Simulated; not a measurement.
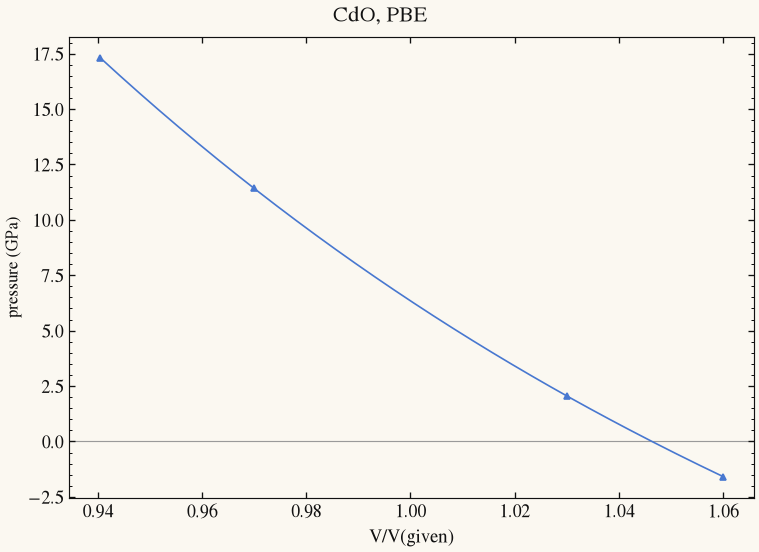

Plotted: pressure against V/V(given) for CdO, space group Fm-3m (No. 225).

Cell as given: a = 3.321 Å, b = 3.321 Å, c = 3.321 Å, α = 60.00°, β = 60.00°, γ = 60.00°; 2 atoms.

How it was computed, with an electronic-structure code: periodic Kohn-Sham DFT of a crystal at fixed atoms, scaled to the stated factor times the given cell; pressure positive in compression. Level: PBE.

| setting | value |
| --- | --- |
| method | frozen-core PAW |
| relativity | scalar |
| k mesh | 11×11×11 |
| occupations | Fermi–Dirac |
| smearing width | 0.01 eV |
| wave cutoff | 420 eV |
| PAW set | soft_2 |

V(given) is 12.95 Å³/atom.

**How does the pressure vary with V/V(given)?**

It falls from 17.3 GPa at V/V(given) 0.941 to −1.6 GPa at 1.060, and changes sign near 1.047.

Cost: 4 timed runs behind this (inputs of 2 atoms) took 3.1 to 3.8 s of wall time each, on one thread (processor not recorded). The program was a development build.
